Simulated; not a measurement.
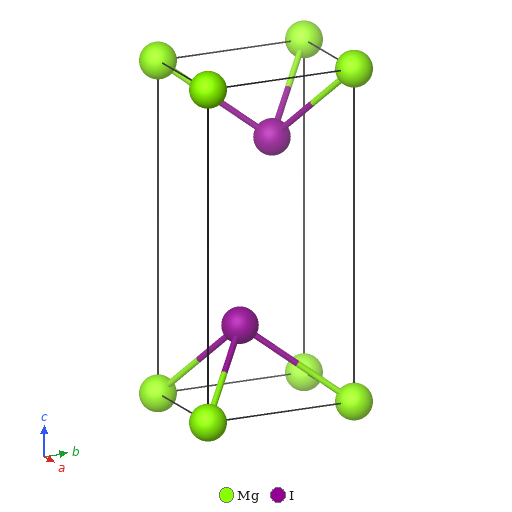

System: MgI₂, space group P-3m1 (No. 164). The picture shows the conventional cell.

Starting cell:
```yaml
crystal:
  lattice:
    - [4.15370, 0.00000, 0.00000]
    - [-2.07685, 3.59721, 0.00000]
    - [0.00000, 0.00000, 6.86200]
  atoms:
    - { symbol: Mg, position: [0.00000, 0.00000, 0.00000] }
    - { symbol: I, position: [0.33333, 0.66667, 0.75763] }
    - { symbol: I, position: [0.66667, 0.33333, 0.24237] }
```

Method: periodic Kohn-Sham DFT of a crystal at fixed atoms, scaled to the stated factor times the given cell; pressure positive in compression. Level: PBEsol.

```csv
setting,value
method,all-electron PAW
relativity,scalar
k mesh,7×7×4
occupations,Fermi–Dirac
smearing width,0.03 eV
nucleus,Gaussian
```

V(given) is 34.18 Å³/atom.

Describe the result: the pressure and largest field gradient Vzz against V/V(given). The V/V(given) takes the values 0.94, 0.98, 1.00, 1.01, 1.04.

The pressure falls from 1.920 GPa at V/V(given) 0.94 to −1.262 GPa at 1.04, and changes sign near 0.99. The largest field gradient Vzz goes from −5.050 1e21 V/m² at V/V(given) 0.94 to −5.024 1e21 V/m² at 1.04, not monotonically, with a low of −5.060 1e21 V/m² at 0.98. The volume at zero pressure from a fit of the pressures is 34 Å³/atom. The bulk modulus from that fit is 30.8 GPa.

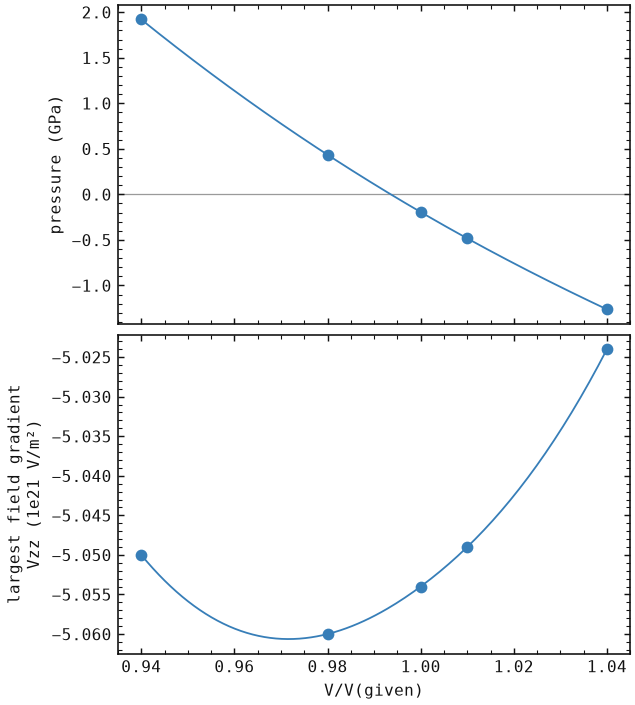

Keep in mind: field gradient without spin-orbit coupling on heavy atoms; no spin-orbit coupling on heavy atoms; the atomic fractions, and in a volume scan the shape, are frozen while scaling, which makes layered, chain and framework solids too stiff.

Time and hardware: 5 timed runs behind this (inputs of 3 atoms) needed 4.8 to 11 s of wall time each (median 4.9 s), on one thread of AMD EPYC 9R45 (Zen 5). Launch command: `dft run input.yaml --threads 1 --pin off --max-ram 4096MiB --backend cpu --events-out ev --progress --plain --runs-dir out`. The hosts were shared with other jobs. The program was a development build.
